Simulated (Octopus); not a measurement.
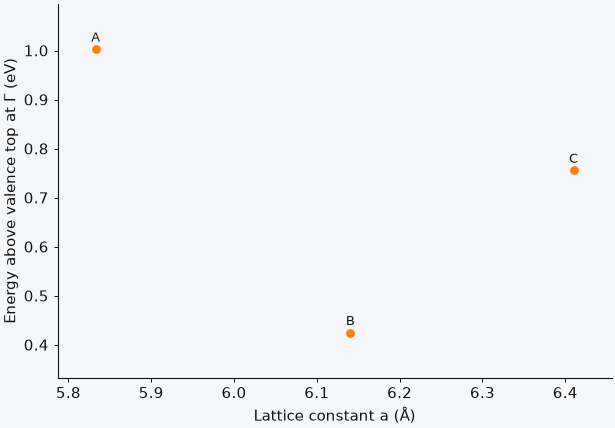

Lowest conduction level at Γ, counted from the valence-band top at Γ, for three zincblende crystals against the lattice constant, each in its database cell. All by Octopus with PBEsol, without spin-orbit coupling, no moments; potentials: pseudodojo_pbesol (PseudoDojo 0.4, PBEsol).

Q: Which letter is which compound? They are CdTe, CdS and CdSe.

A: A is CdS; B is CdSe; C is CdTe.

Q: How does the value at Γ change from S to Te?

A: CdS 1.00, CdSe 0.42 and CdTe 0.76 eV: it doesn't move in one direction down the group.

```
compound  a (Å)  k mesh  Γ (eV)
     CdS  5.833   8×8×8    1.00
    CdSe  6.141   8×8×8    0.42
    CdTe  6.410   7×7×7    0.76
```

LDA, GGA and most meta-GGA functionals understate gaps. Spin-orbit coupling is left out, which matters for Te and Se. The usual form of CdS is wurtzite, though both occur. The usual form of CdSe is wurtzite, though both occur. The cells aren't all at rest for this functional, so they lie at different pressures.

Run times: 3 timed runs behind this (PBEsol single point; inputs of 2 atoms) took 5.7 to 10 min of wall time each, on one thread of various Arm Neoverse and Intel Xeon processors. Launch command: `OMP_NUM_THREADS=1 octopus > out.log`. The hosts were shared with other jobs, which can slow a run.
